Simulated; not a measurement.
NaAg₂

Input

```
crystal:
  lattice:
    - [0.0, 3.7936835216, 3.7936835216]
    - [3.7936835216, 0.0, 3.7936835216]
    - [3.7936835216, 3.7936835216, 0.0]
  atoms:
    - { symbol: Na, position: [0.5, 0.5, 0.5] }
    - { symbol: Na, position: [0.75, 0.75, 0.75] }
    - { symbol: Ag, position: [0.125, 0.125, 0.125] }
    - { symbol: Ag, position: [0.625, 0.125, 0.125] }
    - { symbol: Ag, position: [0.125, 0.125, 0.625] }
    - { symbol: Ag, position: [0.125, 0.625, 0.125] }
basis:
  ecutwfc: 500
kpoints:
  mp_grid: { grid: [8, 8, 8] }
hamiltonian:
  xc: r2scan
scf:
  occupations: { method: gaussian, width: 0.1 }
output:
  forces: true
  stress: true
  eigenvalues: true
  write_density: true
  write_potential: true
  elf: true
  volumetric_format: npy
```

Run with:

```sh
dft run input.yaml --threads 1 --pin off --max-ram 2560MiB --backend cpu --events-out ev --progress --plain --runs-dir out
```

Below, planes, directions and counts refer to the conventional cell (a = 7.59 Å, b = 7.59 Å, c = 7.59 Å, α = 90.00°, β = 90.00°, γ = 90.00°).

Space group Fd-3m; changed on purpose from its base cell (volume × 0.88); computed pressure about 10 GPa in this cell.

Method: DFT r2SCAN, scalar-relativistic, plane waves, PAW.

Predict the valence pseudo-density and electron localisation function between the atoms.

Answer. Ag–Ag (2.68 Å): the density is about 0.32 e/Å³ at the midpoint; the ELF is about 0.20 at the midpoint: no shared electron pair shows on this line.
Na–Ag (3.15 Å): ρ is about 0.1 e/Å³ halfway, with its minimum of 0.07 e/Å³ about 1.3 Å from Na; the ELF is about 0.20 at the midpoint: no shared electron pair shows on this line.
Na–Na (3.29 Å): the density is about 0.04 e/Å³ at the midpoint; the ELF is about 0.10 at the midpoint; no localised pair shows between them.

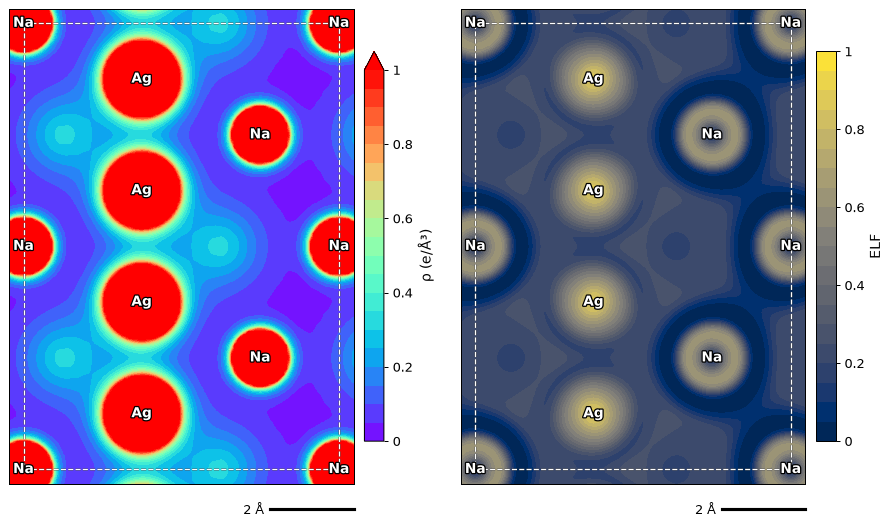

Computed valence pseudo-density and electron localisation function on the (011) plane of the conventional cell, in this order. 

The r2SCAN single point behind this (6 atoms in its input) took 25 s (wall time) on one thread of Arm Neoverse V2, with a peak memory of 0.69 GiB. The host was shared, so the time is rough. The program was a development build.
